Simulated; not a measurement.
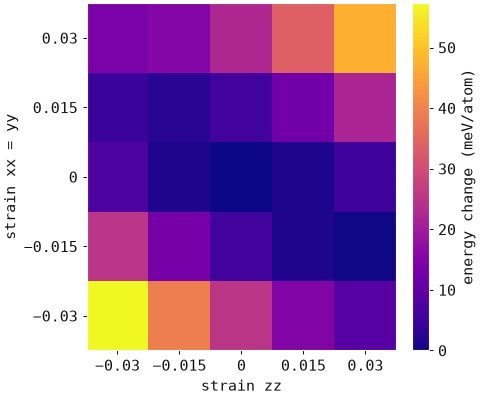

The picture above shows the map of the energy change over strain zz and strain xx = yy.

Calculation: biaxial strain in the xy plane and strain along z of a crystal, fractional coordinates fixed, by plane-wave density functional theory with PAW datasets, free energies less that of the undisturbed cell, pressure positive in compression. Level: r2SCAN, no spin polarisation.

Question: For which of these solids was it computed?
A. Sr, Im-3m (No. 229), 57.0 Å³/atom
B. BePd, Pm-3m (No. 221), 11.1 Å³/atom
C. Ca, Im-3m (No. 229), 45.0 Å³/atom

Answer: B, BePd: energy change from 0.00 meV/atom to 57.32 meV/atom. The others give: Sr, energy change from −0.66 meV/atom to 20.31 meV/atom; Ca, energy change from −3.74 meV/atom to 33.15 meV/atom.

For BePd, limits of the calculation: reference crystal is not relaxed.

For Ca, limits of the calculation: reference crystal is not relaxed.

For Sr, limits of the calculation: reference crystal is not relaxed.

Run times: 73 of the runs behind this (r2SCAN single point) took 5.6 to 28 s of wall time each (median 18 s), on one thread of Arm Neoverse V1 or Arm Neoverse V2. The hosts were shared, and the program was a development build.
